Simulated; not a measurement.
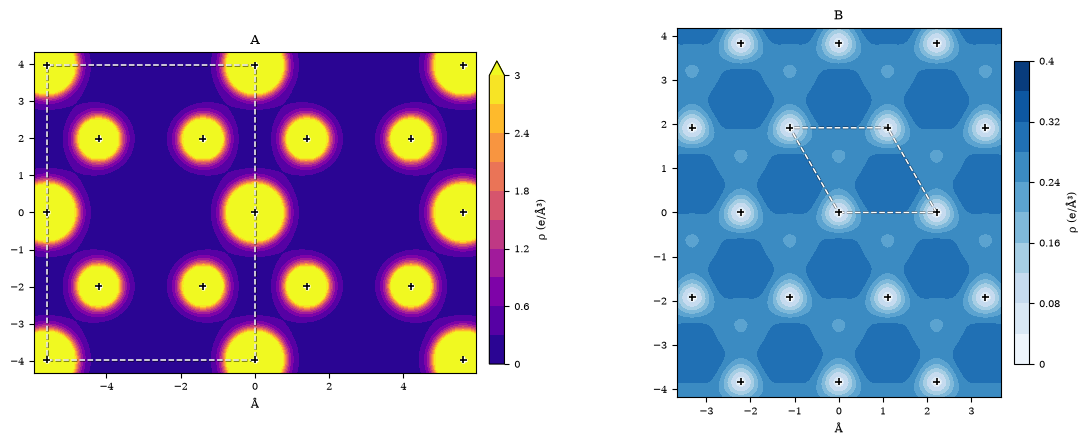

The valence pseudo-density of 2 systems, each on a plane through atoms (crosses mark nuclei in the plane).

Computed with an electronic-structure code, DFT PBE+D3(BJ), scalar-relativistic, plane waves, PAW.

System 1: HgF2, the (110) plane of the conventional cell. Space group Fm-3m.

System 2: Be, the (001) plane of the conventional cell. Space group P6₃/mmc.

```yaml
crystal:
  lattice:
    - [2.21422, 0.00000, 0.00000]
    - [-1.10711, 1.91757, 0.00000]
    - [0.00000, 0.00000, 3.50000]
  atoms:
    - { symbol: Be, position: [0.33333, 0.66667, 0.25000] }
    - { symbol: Be, position: [0.66667, 0.33333, 0.75000] }
```

Which map belongs to which system?

Answer. Panel A is system 1, HgF2: the plane holds Hg and F. Hg–F (2.43 Å): the density is about 0.33 e/Å³ at the midpoint. Panel B is system 2, Be: the plane holds Be. Be–Be (2.21 Å): ρ at the midpoint is about 0.28 e/Å³.

Time and hardware: of two timed runs behind this (PBE+D3(BJ) cell relaxation), the shorter took 4.9 s of wall time and the longer 23 s, on one thread of Intel Xeon Platinum 8488C (Sapphire Rapids), where recorded. Some shared hosts; development build.
